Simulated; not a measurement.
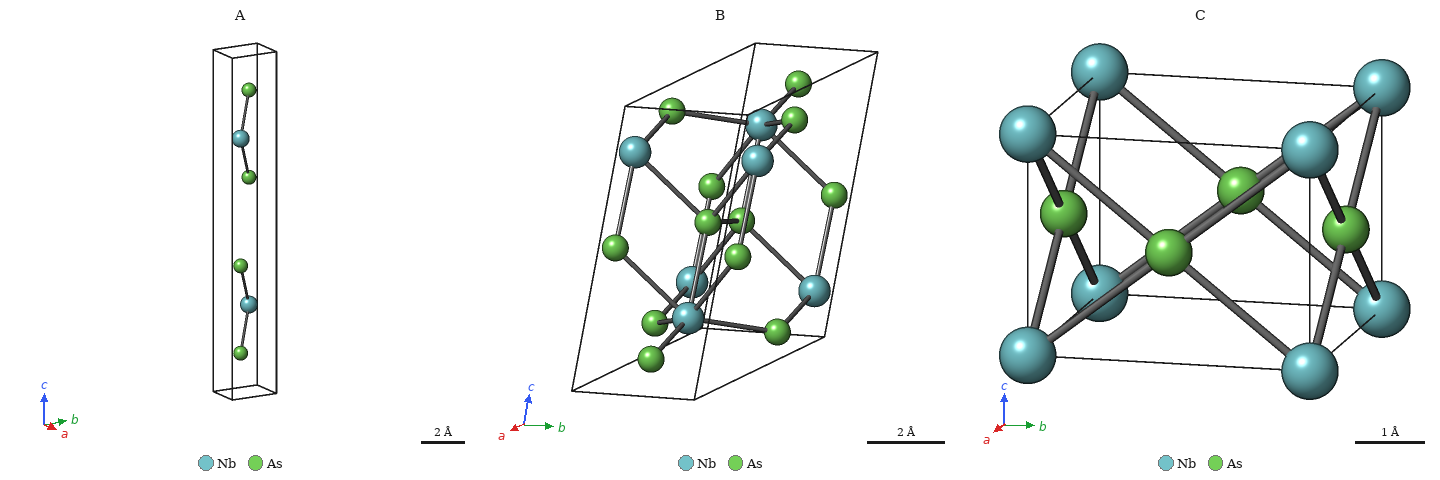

Three structures of NbAs2, each relaxed to rest (conventional cells in solid outline, small ones repeated, each panel with its own scale). Method: DFT PBE, scalar-relativistic, plane waves, PAW, without spin polarisation.

### Give the type and space group of each panel.

A: 6 atoms a cell on a primitive hexagonal lattice, P6_3/mmc; B: 12 atoms a cell on a base-centred monoclinic lattice, C2/m; C: 3 atoms a cell on a primitive tetragonal lattice, P4/mmm.

### Which of these is lowest in energy, and how far above it do the others lie?

B, then A (+414 meV/atom) and C (+546 meV/atom), energies at zero smearing.

### Collect the results in a table.

| panel | structure | E − E(lowest) (meV/atom) | volume (Å³/atom) | gap (eV) |
| --- | --- | --- | --- | --- |
| B | C2/m | 0 | 18.4 | metal |
| A | P6_3/mmc | 414 | 22.1 | metal |
| C | P4/mmm | 546 | 20.3 | metal |

Some of these may be structure types tried for this composition rather than known phases, and the most stable form need not be among them. Gaps are taken on the k-mesh or band path of each run.

Cost: 3 timed runs behind this (PBE cell relaxation; inputs of 3 to 6 atoms) took 2.5 to 8.5 min of wall time each, on one thread of Arm Neoverse N1 or Arm Neoverse V1. The hosts were shared with other jobs. The program was a development build.
